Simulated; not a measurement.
# SiO$_{2}$: band-structure calculation

- system: SiO$_{2}$ (Imma, 12 atoms in the cell)
- method: DFT PBE, scalar-relativistic, plane waves, PAW, no spin polarisation

The structure derives from a Materials Project entry.

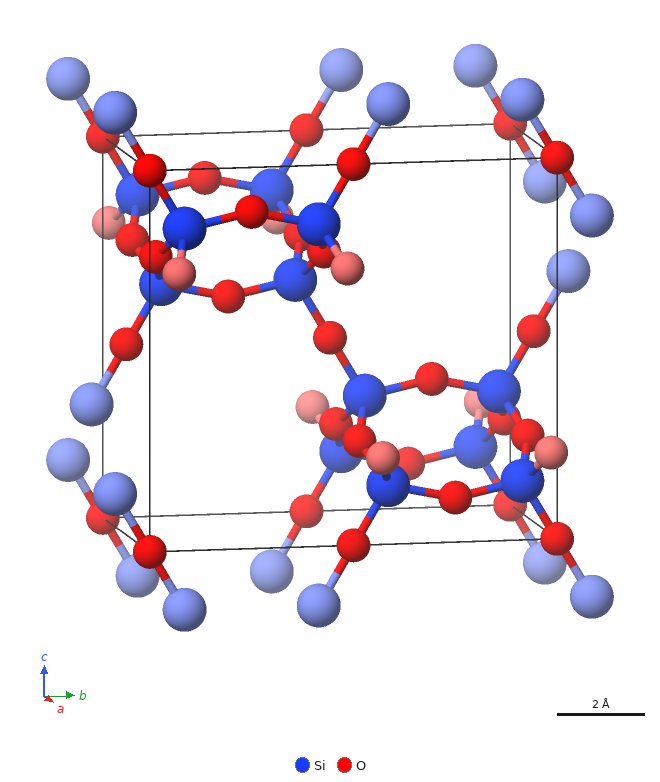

The structure as given in the input (ball-and-stick view of the cell 2 times as large as that of the calculation, set on its symmetry axes, seen slightly off an axis; neighbours outside the cell are drawn fainter). An atom can appear more than once, as a periodic image. Near neighbours in the periodic cell (some may lie outside the picture): Si has 4 O at 1.61 to 1.63 Å; O has 2 Si at 1.61 to 1.63 Å.

### Input file
```yaml
crystal:
  lattice:
    - [-2.6432614685, 4.825229605, 4.4717449361]
    - [2.6432614685, -4.825229605, 4.4717449361]
    - [2.6432614685, 4.825229605, -4.4717449361]
  atoms:
    - { symbol: Si, position: [0.930512584, 0.8452085404, 0.0853040435] }
    - { symbol: Si, position: [0.7400955031, 0.1547914596, 0.5853040435] }
    - { symbol: Si, position: [0.069487416, 0.1547914596, 0.9146959565] }
    - { symbol: Si, position: [0.2599044969, 0.8452085404, 0.4146959565] }
    - { symbol: O, position: [0.1332949682, 0.8832949682, 0.25] }
    - { symbol: O, position: [0.8667050318, 0.1167050318, 0.75] }
    - { symbol: O, position: [0.7934944812, 0.5, 0.7934944812] }
    - { symbol: O, position: [0.2065055188, 0.0, 0.7065055188] }
    - { symbol: O, position: [0.2065055188, 0.5, 0.2065055188] }
    - { symbol: O, position: [0.7934944812, 0.0, 0.2934944812] }
    - { symbol: O, position: [0.0, 0.0, 0.0] }
    - { symbol: O, position: [0.5, 0.0, 0.5] }
basis:
  ecutwfc: 420
kpoints:
  mp_grid: { grid: [6, 6, 6] }
  band_path:
    path:
      - [[0.0, 0.0, 0.0], [0.5, -0.5, 0.5], [0.32502125, -0.32502125, 0.67497875]]
      - [[-0.32502125, 0.32502125, 0.32502125], [0.0, 0.0, 0.0], [0.46471288, 0.46471288, -0.46471288]]
      - [[0.53528712, -0.46471288, 0.46471288], [0.5, -0.5, 0.5]]
      - [[0.0, 0.0, 0.0], [0.0, 0.5, 0.0], [0.25, 0.25, 0.25], [0.5, 0.0, 0.0], [0.0, 0.0, 0.0], [0.0, 0.0, 0.5], [0.25, 0.25, 0.25]]
    npoints: 10
hamiltonian:
  xc: pbe
scf:
  occupations: { method: gaussian, width: 0.02 }
  n_extra_bands: 30
output:
  forces: true
  stress: true
  eigenvalues: true
  populations: true
  dos: { projected: true, de: 0.02, nscf_kmesh: { grid: [9, 9, 9] } }
  bader: false
  write_density: true
  write_potential: true
  elf: true
  volumetric_format: npy
```

Hardware: 2 threads of Arm Neoverse V1, 24 GiB of memory available, shared host.

Run as:
```bash
dft run input.yaml --threads 2 --pin off --max-ram 5120MiB --backend cpu --events-out ev --progress --plain --runs-dir out
```

### Output
```
scf.n_extra_bands = 30 over 32 filled bands (N_el = 64.0): the run solves 62 bands
Engine: dft, aarch64-unknown-linux-gnu
Pseudopotentials: kind: paw
Pseudopotential: Si, paw, valence charge 4, recommended cutoff 420 eV (normal), Si.paw
Pseudopotential: O, paw, valence charge 6, recommended cutoff 420 eV (normal), O.paw
Functional definition: PBE
  parameter kappa = 0.804
  parameter beta = 0.06672455060314922
  exchange = pbe_x(kappa = kappa, mu = beta*pi^2/3)
  correlation = pbe_c(beta = beta)
Crystal: 12 atoms, lattice volume = 228.137 Å³
Basis set: ecut = 420 eV, 4455 PW (Γ), exchange–correlation on 96×96×96 points (8 copies of the dense FFT grid, shifted against one another)
Bands: 62, of which v1, the nominal top of the filled ones, is band 32 counted from 1 (31 counted from 0)
Symmetry: 8 space group operations
Space group: Imma (ITA 74), of the structure as read, at distance tolerance 6.1e-5 Å
k-points: 46 of 216
Non-local potential: Si, projectors of the file, l = 0: 2, l = 1: 2, l = 2: 2
Non-local potential: O, projectors of the file, l = 0: 2, l = 1: 2, l = 2: 1
PAW form: soft (Blöchl's): semilocal exchange-correlation on the pseudo side does not see the compensation charge
PAW one-centre angular grid: Si, 110 points (default); XC on 64 Gauss nodes
PAW one-centre angular grid: O, 110 points (default); XC on 64 Gauss nodes
Initial density: superposition of atomic densities (neutral atoms: chi_scale 0, normalization atom), corrected by the library's trained network
Initial wavefunctions: pseudopotential atomic-orbital guess
Functional: x = pbe(κ = 0.804, μ = 0.2195149727645171), c = pbe(β = 0.06672455060314922)
SCF iter   1: F=—  HF=-7096.280467 eV  |F-HF|=—  |Δ(HF+E_count)|=         —  Δρ=1.72e-3  dr2=6.66e-3  ethr=1.77e-3  ⟨swp⟩=6.8  Hψ=14765  notcnv=0  defer=582
preconditioner: auto → Resta (q_TF=auto, 2.207 Å⁻¹)  ε∞=2.1  [insulator: Δε(μ)=5.394 eV  Ē_g=18.766 eV  σ=0.020 eV  W_gap=1.00  n_scr=44 (ndim 8)  ℏωp=19.7 eV  f_vac=0.380  D(μ)=0.00/eV (n_scr^D=0)  ε∞_Penn≈2.1  vacuum switching on, ρ_ref=2.6e-2 e/Å³]
SCF iter   2: F=—  HF=-7096.282933 eV  |F-HF|=—  |Δ(HF+E_count)|=   2.47e-3  Δρ=6.65e-4  dr2=6.68e-4  ethr=1.04e-5  ⟨swp⟩=3.0  Hψ=4737  notcnv=0  defer=1108
SCF iter   3: F=—  HF=-7096.283616 eV  |F-HF|=—  |Δ(HF+E_count)|=   6.84e-4  Δρ=2.70e-4  dr2=1.51e-4  ethr=1.04e-6  ⟨swp⟩=2.0  Hψ=3113  notcnv=0  defer=1108
SCF iter   4: F=—  HF=-7096.283732 eV  |F-HF|=—  |Δ(HF+E_count)|=   1.16e-4  Δρ=8.44e-5  dr2=1.22e-5  ethr=2.37e-7  ⟨swp⟩=2.0  Hψ=3021  notcnv=0  defer=1108
SCF iter   5: F=—  HF=-7096.283468 eV  |F-HF|=—  |Δ(HF+E_count)|=   2.65e-4  Δρ=3.20e-5  dr2=1.32e-6  ethr=1.90e-8  ⟨swp⟩=2.0  Hψ=3049  notcnv=0  defer=1108
SCF iter   6: F=-7096.283468 eV  HF=-7096.283468 eV  |F-HF|=5.55e-8  |Δ(HF+E_count)|=   1.60e-7  Δρ=6.52e-6  dr2=4.97e-8  ethr=1.56e-10  ⟨swp⟩=18.3  Hψ=26628  notcnv=0
SCF 1 converged in 6 iterations: F = -7096.283468 eV  dr2 = 4.97e-8
  greatest PAW one-centre occupation: 0.860 electrons in one spin orbital (limit 2), on the O atom at site 9 (counted from 0), in its partial waves of l = 0
```

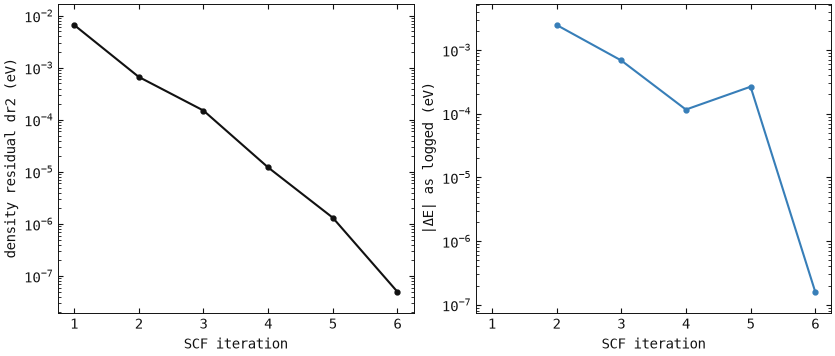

Convergence of the self-consistent field: density residual dr2 and size of the energy change against the SCF iteration. The residual falls at every step.

```
NSCF: frozen V_eff on 114 k-points
NSCF: frozen V_eff on 125 k-points
WARN: The output density's exchange-correlation potential varies sharply where the density is thin. Do not read a vacuum level from v_tot or v_xc, or from such a field of the output density. On a cell that repeats whose density bears no net charge and no dipole along the vacuum's axis use v_es (v_loc + v_h of the components); under efield.dipole_correction with no amplitude use v_es + v_field, which holds any external_charges[].barrier, or the levels of the report's work_function block, which leave it out; under a non-zero efield.amplitude the vacuum is tilted and has no level; on a cell that repeats and bears such a dipole with no correction it is tilted too, and efield.dipole_correction with no amplitude gives each side of its ramp a level where efield: is served; in a cell that repeats whose density bears a net charge (total_charge, or a fill off its count) it is curved and has none; of a slab under crystal.periodic whose density bears no net charge use v_es, which has a level on each side, short of where the two are joined; of another it falls or rises all the way out and has none; of a slab beside external_charges read slab_vacuum_level instead, which it has where they leave it neutral. The grid or the basis barely resolves most such structure, and the values can differ between equally converged runs; as a rule a tighter scf.convergence.dr2_threshold does not remove it. Where the density itself ripples (under the LDA too) a higher basis.ecutwfc lessens it. The files hold the spikes' plane waves up to the density's cutoff. Files: v_tot_of_output_density and the like, and their columns of v_z.tsv (output.write_potential); v_xc_of_output_density and the like, and their columns of v_comp_z.tsv (output.write_potential_components). Measured: with its Gaussian average of σ = 0.25 Å subtracted twice, the exchange-correlation potential is over 0.1 eV at 4808 of the grid points where the equally averaged density (valence and model cores) is under 1e-3 e/Å³, and 2.02 eV at the most among them, at an averaged density of 2.1e-4 e/Å³. The input density's (outcome.potential() and, of a run that writes arrays, v_tot and v_xc) is over 0.1 eV, so measured, at 4806 points of its own thin density, 2.01 eV at the most. See output.write_potential in the manual, Limitations
SCF converged after 6 iterations
Free energy (F): -7096.283468 eV
Harris-Foulkes:  -7096.283468 eV  (|F-HF|=5.55e-8)
Internal energy: -7096.283468 eV  (E = F + TS)
E sigma→0 (E₀):  -7096.283468 eV
Fermi energy:    2.025809 eV
--- Per-component energies (eV) ---
  E_band       = -490.735141
  E_kinetic    = 1606.356481
  E_local      = -6078.657698  (includes V_loc(G=0)·N_el)
  E_nonlocal   = 479.288520
  E_hartree    = 2377.285833
  E_xc         = -815.059869
  E_vxc        = -945.798538  (∫ρ·V_xc dr)
  E_paw        = -3325.091964  (= ΣΔE_a)
  E_vpaw       = -306.516437  (= ΣTr[D̂ρ^β])
  E_aug_tail   = 0.020820  (compensation charges beyond the density's cutoff)
  E_ewald      = -1340.425590
  E_smearing   = -0.000000  (= −TS)
  E_closure    = 0.000000  (closes the sum)
  Σ components = -7096.283468   (vs F -7096.283468, Δ=0.00e0)
--- Forces (eV/Å), atoms counted from 1 ---
  atom   1  Si     0.00000000     0.00136760     0.00092203
  atom   2  Si     0.00000000     0.00136760    -0.00092203
  atom   3  Si    -0.00000000    -0.00136760    -0.00092203
  atom   4  Si    -0.00000000    -0.00136760     0.00092203
  atom   5  O     -0.00000000     0.00000000    -0.00021478
  atom   6  O      0.00000000     0.00000000     0.00021478
  atom   7  O      0.00000000     0.00032642     0.00000000
  atom   8  O     -0.00000000    -0.00032642    -0.00000000
  atom   9  O     -0.00000000    -0.00032642    -0.00000000
  atom  10  O      0.00000000     0.00032642     0.00000000
  atom  11  O      0.00000000     0.00000000     0.00000000
  atom  12  O      0.00000000     0.00000000     0.00000000
  max |Σ_I F_I| component: 2.98e-19 eV/Å
--- Stress (GPa, compression-positive) ---
        0.007172       0.000000       0.000000
        0.000000       0.025124      -0.000000
        0.000000      -0.000000       0.000676
  P = ⅓ Tr σ = 0.0110 GPa (0.110 kbar)
--- Band table (eV; the first three rows and the last of 46) ---
  k-point 0: bands = ["-20.0533", "-19.1678", "-18.7002", "-18.6587", "-18.1139", "-18.0663", "-18.0556", "-18.0548", "-9.5426", "-9.1011", "-8.5343", "-6.3808", "-6.2428", "-6.2383", "-6.2122", "-5.7174", "-4.0723", "-3.7638", "-3.2092", "-3.1666", "-2.7163", "-2.7153", "-2.6839", "-2.6743", "-2.1043", "-2.0613", "-2.0498", "-1.8711", "-1.7239", "-1.3575", "-1.1135", "-0.6672", "4.7189", "7.7127", "7.7970", "7.9840", "8.3957", "8.4776", "8.6811", "9.0047", "9.2157", "9.5158", "9.6753", "9.8959", "10.7526", "11.0814", "11.3324", "11.3514", "11.5078", "11.5203", "11.8141", "11.8652", "12.0428", "12.5714", "13.0204", "13.1988", "14.3666", "14.6602", "14.7480", "14.7882", "15.1042", "15.1332"]
  k-point 1: bands = ["-19.9888", "-19.1238", "-18.8925", "-18.6121", "-18.1080", "-18.0651", "-18.0581", "-18.0568", "-9.5286", "-8.8165", "-8.6028", "-6.3875", "-6.3457", "-6.2540", "-6.1749", "-5.6998", "-4.0552", "-3.8115", "-3.3197", "-3.1077", "-2.8292", "-2.7084", "-2.6913", "-2.5815", "-2.2297", "-2.0917", "-2.0877", "-1.8247", "-1.6389", "-1.5349", "-1.0451", "-0.8224", "5.0320", "7.7859", "7.8375", "8.0824", "8.4992", "8.7436", "8.7730", "9.0532", "9.1501", "9.4943", "9.5555", "10.1256", "10.3095", "10.4661", "11.0042", "11.2898", "11.5418", "11.7446", "12.1282", "12.2353", "12.3944", "12.7730", "13.1315", "13.1898", "14.1963", "14.3407", "14.4822", "14.8493", "14.9200", "15.3040"]
  k-point 2: bands = ["-19.8038", "-19.1985", "-19.0028", "-18.6846", "-18.0930", "-18.0687", "-18.0615", "-18.0608", "-9.3676", "-8.8011", "-8.1853", "-6.8007", "-6.2807", "-6.2662", "-6.0587", "-5.7332", "-4.0322", "-3.9313", "-3.3756", "-3.1225", "-2.9932", "-2.7736", "-2.6259", "-2.4287", "-2.3427", "-2.2175", "-2.0707", "-1.9335", "-1.8738", "-1.3141", "-1.1764", "-0.9886", "5.8512", "7.7630", "8.0612", "8.1761", "8.2863", "8.5076", "9.1121", "9.2481", "9.5420", "9.6419", "9.7894", "9.8725", "9.8765", "10.3812", "10.8644", "11.0455", "11.6782", "11.8233", "12.0688", "12.2368", "12.7263", "12.9222", "13.3818", "13.4728", "13.7843", "14.2069", "14.3772", "14.7930", "14.9256", "15.1473"]
  k-point 45: bands = ["-19.6740", "-19.6227", "-19.1829", "-18.0924", "-18.0763", "-18.0620", "-18.0535", "-18.0457", "-10.5123", "-8.3276", "-7.3505", "-7.3342", "-6.5501", "-6.0707", "-5.8832", "-5.8472", "-3.9397", "-3.7628", "-3.4650", "-3.3552", "-2.9232", "-2.7450", "-2.6801", "-2.5259", "-2.4351", "-2.3707", "-2.2134", "-1.9423", "-1.2087", "-0.9122", "-0.9010", "-0.6879", "6.6270", "6.6573", "7.0324", "7.0572", "7.9839", "8.2501", "8.3076", "9.5195", "9.5710", "9.6511", "10.1000", "10.1036", "10.4267", "10.6794", "10.7888", "10.8680", "11.2909", "11.6112", "12.4102", "12.9595", "13.0332", "13.3275", "13.7218", "14.1100", "14.1614", "14.3368", "14.3429", "14.3890", "14.4628", "14.6736"]
--- Löwdin populations: 12 sites ---
  site symbol       q [e]
     0     Si      2.1866
     1     Si      2.1866
     2     Si      2.1866
     3     Si      2.1866
     4      O      6.8040
     5      O      6.8040
     6      O      6.7960
     7      O      6.7960
     8      O      6.7960
     9      O      6.7960
    10      O      6.7959
    11      O      6.7959
  spilling = 0.013586 (of n_electrons = 64.000000)
```

### File populations.tsv
```
# site	symbol	l	j	q
# orbitals = lowdin
# n_electrons = 64.000000
# spilling = 0.013586
0	Si	0_3S	-	0.684479
0	Si	1_3P	-	1.502170
1	Si	0_3S	-	0.684479
1	Si	1_3P	-	1.502170
2	Si	0_3S	-	0.684479
2	Si	1_3P	-	1.502170
3	Si	0_3S	-	0.684479
3	Si	1_3P	-	1.502170
4	O	0_2S	-	1.601251
4	O	1_2P	-	5.202732
5	O	0_2S	-	1.601251
5	O	1_2P	-	5.202732
6	O	0_2S	-	1.601023
6	O	1_2P	-	5.195015
7	O	0_2S	-	1.601023
7	O	1_2P	-	5.195015
8	O	0_2S	-	1.601023
8	O	1_2P	-	5.195015
9	O	0_2S	-	1.601023
9	O	1_2P	-	5.195015
10	O	0_2S	-	1.578729
10	O	1_2P	-	5.217146
11	O	0_2S	-	1.578729
11	O	1_2P	-	5.217146
```

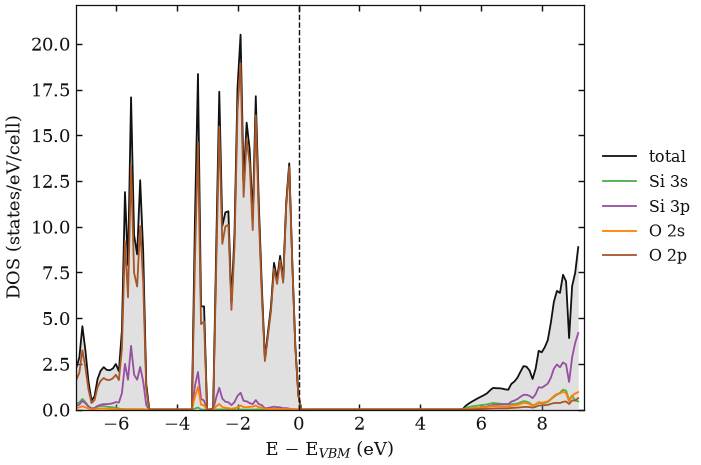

Density of states (projected on Löwdin-orthogonalised atomic shells), with energies from the valence-band top. There is a gap of 5.39 eV on the k-point mesh.

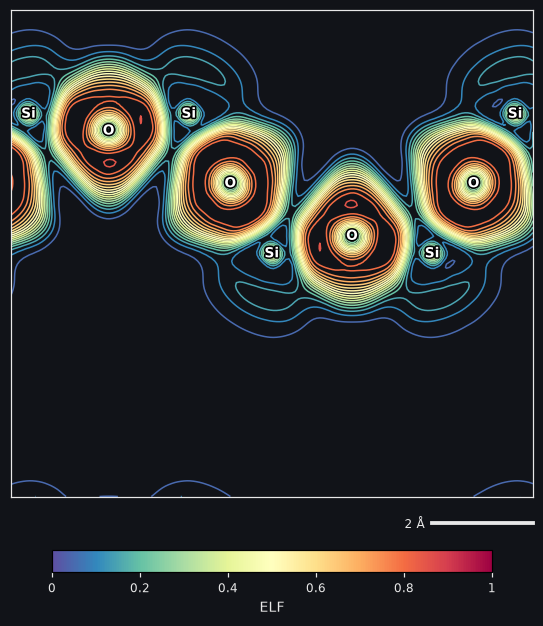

Electron localisation function on the (100) plane of the conventional cell. Si–O (1.63 Å): the ELF peaks at about 0.85 between the atoms, which marks a shared but strongly polarised pair. In a PAW calculation such maps are meaningful between the atoms, not at the nuclei.

### Key numbers

```csv
quantity,value
outcome,converged
space group (tolerance 0.01 Å),Imma (74)
electrons treated,64
free energy,−7096.2835 eV
Fermi energy,2.026 eV
gap on the k-point mesh,5.39 eV
gap on the band path,5.39 eV
pressure,0.01 GPa
largest force (length of the vector),0.002 eV/Å
wall time,1.7 min (CPU time 3.4 min)
peak memory,1.2 GiB
```

### Notes

The program warns: the exchange-correlation potential is rough where the density is thin.
